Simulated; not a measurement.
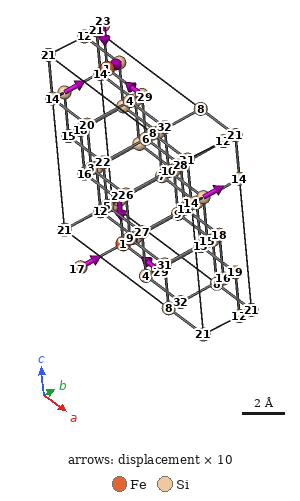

This is a relaxation of a defect cell of composition FeSi31. The starting structure is drawn; purple arrows show the displacements, 10 times their true length.

The picture is a ball-and-stick view of the cell of the calculation, seen slightly off an axis.

Case: Fe on a Si site (b), charge +0, atoms relaxed at the host's cell.

The calculation used DFT PBEsol, scalar-relativistic, plane waves, PAW. (plane-wave cutoff 420 eV; k-point mesh 3 × 3 × 3; occupations gaussian; smearing width 0.02 eV; collinear spin; atoms relaxed in a fixed cell; force threshold 0.025 eV/Å; at most 45 steps)

Which element moves most?

Silicon: up to 0.12 Å, against 0.00 Å for iron.

Describe the change and its energy.

After 3 geometry steps the energy has fallen by 0.274 eV per cell of the calculation. Largest force component: 0.64 eV/Å at the start, 0.0012 eV/Å at the end. The largest moves, 0.12 Å, are those of Si atoms. Fe stays in place. The cell stays as it was. Near-neighbour distances that change, for instance: Fe–Si 2.353 → 2.237 Å, Si–Si 2.353 → 2.379 Å. Among the angles between lasting bonds that change: Si–Si–Si 109.5° → 107.2°, Si–Si–Si 109.5° → 111.7°, Fe–Si–Si 109.5° → 111.7°. The program noted that the starting moments weren't kept.

A run of the PBEsol relaxation behind this (32 atoms in its input) needed 1.8 min on 4 threads of Arm Neoverse V2, with a peak memory of 1.8 GiB. Command: `dft run input.yaml --threads 4 --pin off --max-ram 6144MiB --backend cpu --events-out ev --progress --plain --runs-dir out`. The machine was shared with other jobs. The program was a development build.
